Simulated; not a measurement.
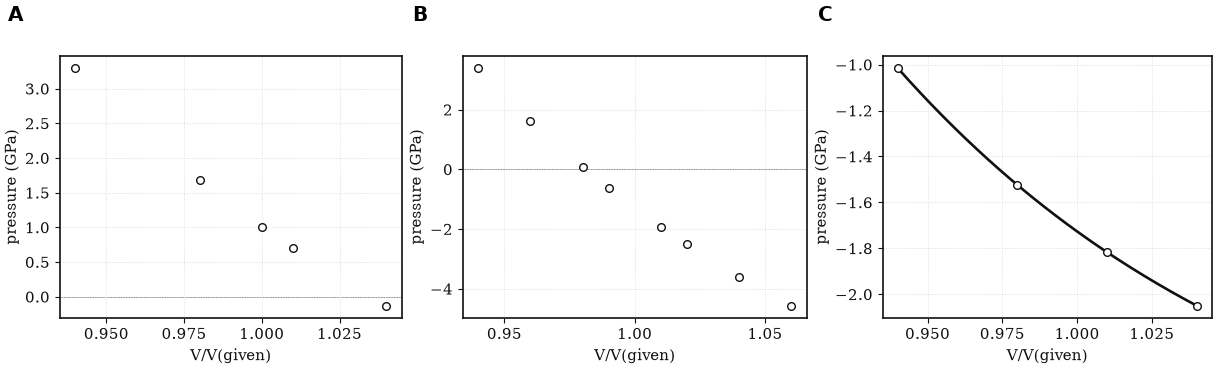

Each panel shows the pressure against V/V(given) for one of these solids: CsCl, Fm-3m (No. 225), 43.2 Å³/atom; Ge, Fd-3m (No. 227), 22.6 Å³/atom; RbCl, Pm-3m (No. 221), 26.2 Å³/atom.

Method: periodic Kohn-Sham DFT of a crystal at fixed atoms, scaled to the stated factor times the given cell; pressure positive in compression, energy less spherical unpolarised free atoms. Level: LDA.

Q: Which panel belongs to which solid?

A: A is RbCl (pressure from −0.130 GPa to 3.298 GPa); B is Ge (pressure from −4.570 GPa to 3.392 GPa); C is CsCl (pressure from −2.050 GPa to −1.015 GPa).

For CsCl, limits of the calculation: no spin-orbit coupling on heavy atoms; the volumes run don't bracket the minimum of the energy, so any equilibrium value is extrapolated.

For Ge, limits of the calculation: PAW files made with PBE; small gap, it may come from the mesh.

Timing: 17 timed runs behind this (inputs of 2 atoms) took 2.6 to 6.2 s of wall time each (median 3 s), on one thread of various Arm Neoverse and Intel Xeon processors. The hosts were shared, so the times are rough. The program was a development build.
